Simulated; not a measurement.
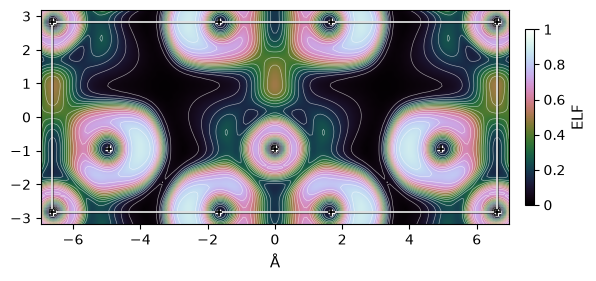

The ELF on a plane through atoms (crosses mark nuclei in the plane).

Computed with DFT PBEsol, scalar-relativistic, plane waves, PAW.

Candidates:
A. WSe2, a = 3.27 Å, b = 3.27 Å, c = 13.22 Å, α = 90.00°, β = 90.00°, γ = 120.00°. Space group P6₃/mmc.
B. Sr2NiWO6, a = 5.45 Å, b = 5.45 Å, c = 7.83 Å, α = 90.00°, β = 90.00°, γ = 90.00°. Space group I4/m; changed on purpose from its base cell (volume × 0.97, shape and atoms relaxed); computed pressure about 5 GPa in this cell; spin-polarised.
C. TaSi2, a = 4.76 Å, b = 4.76 Å, c = 6.69 Å, α = 90.00°, β = 90.00°, γ = 120.00°. Space group P6₄22; changed on purpose from its base cell (strain along c alone, the other axes held, atoms relaxed: +2.0 %); computed pressure about −4 GPa in this cell; computed without spin polarisation.

Question: Which system is this?

Answer: Candidate A: WSe2 on the (110) plane of the conventional cell, which holds W and Se. W–Se (2.52 Å): the ELF is about 0.55 at the midpoint.

Cost: 3 timed runs behind this (inputs of 6 to 10 atoms) needed 6.8 s to 2.2 min of wall time each, on 2 threads of AMD EPYC 7R43 (Zen 3) or Intel Xeon Platinum 8488C (Sapphire Rapids). The hosts were shared, so the times are rough. The program was a development build.
